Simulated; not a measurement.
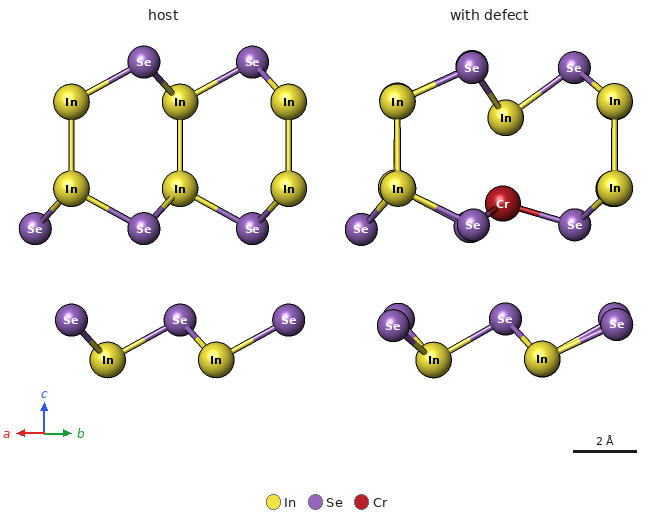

Left: perfect InSe. Right: the same region with one point defect, after relaxing the atoms in a supercell of 28 sites. The picture is a ball-and-stick view of the atoms within 6.0 Å of one point, in a slice 4.2 Å thick across the line of sight, seen along [110].

These are results of DFT PBE+D3(BJ), scalar-relativistic, plane waves, PAW, not measurements. (plane-wave cutoff 420 eV; k-point mesh 2 × 2 × 2; occupations gaussian; smearing width 0.02 eV; mesh shifted by (0.5, 0.5, 0.5); collinear spin) The cell is small and the k-mesh coarse, so the numbers are rough. The axes drawn are those of the host's conventional cell.

> What kind of defect was made?

An indium atom is replaced by chromium.

The charge state of the cell is 0.

> How does the lattice respond?

In the host the In atom has 3 Se at 2.66 Å, 1 In at 2.79 Å; the Cr atom ends with 3 Se at 2.41 Å, 1 In at 2.76 Å. Of the host's atoms, an indium atom moves furthest from its site, by 0.53 Å. The Cr atom itself moves 0.51 Å from where it was put. The cell's net moment is 3.00 μB.

Wall time of the runs with 28 atoms in the input, where recorded: PBE+D3(BJ) single point, 4.8 s on 4 threads of AMD EPYC 9R45 (Zen 5); PBE+D3(BJ) relaxation, 9.6 min on 4 threads of AMD EPYC 7B13 (Zen 3). The times give a sense of scale, and aren't a controlled comparison. The machines were shared, so the times are rough. The program was a development build.
